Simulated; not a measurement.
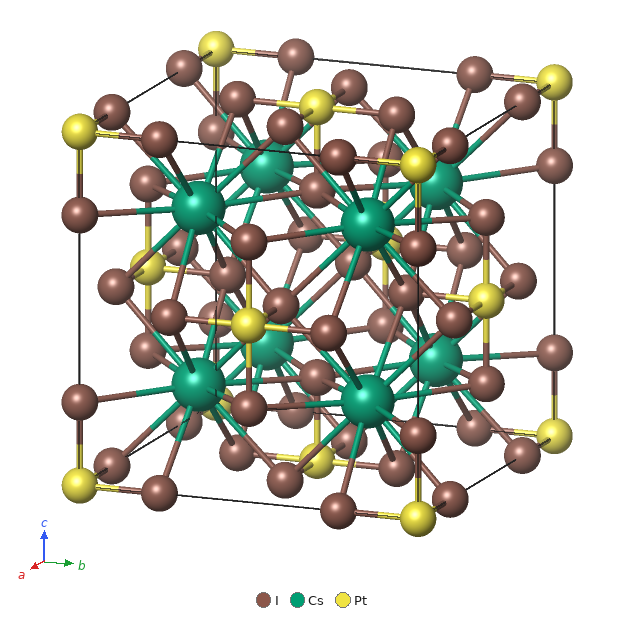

Structure drawing (ball-and-stick), viewed slightly off an axis. The conventional unit cell is drawn as a box. Cell: a = 11.51 Å, b = 11.51 Å, c = 11.51 Å, α = 90.00°, β = 90.00°, γ = 90.00°.

Provenance: a structure as deposited in the Crystallography Open Database, scaled to 104.0 % of the listed volume; not relaxed. The program was used for an electronic-structure calculation on it.

Explain the picture.

Answer. The solid is Cs$_{2}$PtI$_{6}$. The lattice is face-centred cubic and the space group Fm-3m (No. 225). The cell comprises 4 formula units: 8 Cs, 4 Pt, 24 I. Each I atom has four Cs and one Pt in a distorted square pyramidal arrangement (about 4.1 Å to Cs, 2.7 Å to Pt) around it. Each Cs is bonded to twelve I in a cuboctahedral arrangement at about 4.1 Å. The Pt atoms are each bonded to six I in an octahedral arrangement at about 2.7 Å. With all bonds counted the structure is a three-dimensional framework. Leaving out the bonds to Cs, what remains is separate PtI6 groups.

Results below were computed with DFT, PAW plane waves, LDA; the settings were a kinetic-energy cutoff of 420 eV, k-points about 0.24 Å⁻¹ apart, cold smearing of 0.02 eV, no spin polarisation.

Does it come out as a metal, or with a gap?

Answer. A semiconductor at this level, with a gap of 0.37 eV on the k-mesh.

State the Bader charges by element.

Answer. Cs +0.80 e; Pt +0.03 e; I -0.27 e.

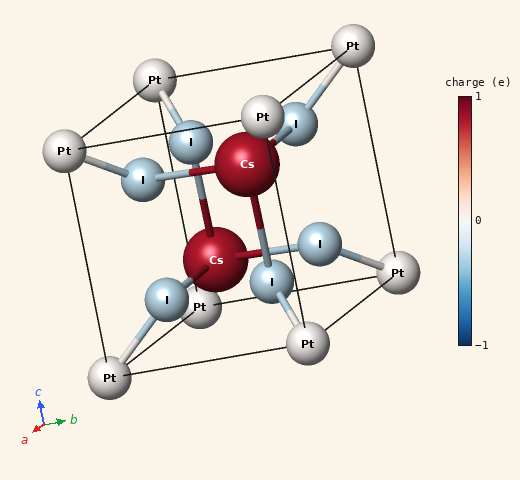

The atoms coloured by those charges. The run's cell of 9 atoms is drawn, so axes and origin can differ from the first picture.

Is the structure relaxed at this level of theory?

Answer. No. The largest force is 0.38 eV/Å, on I. The pressure is -2.3 GPa, so the cell would contract.

The run behind this (9 atoms in its input) took 1.8 min (wall time) on one thread (processor not recorded). The program was a development build.
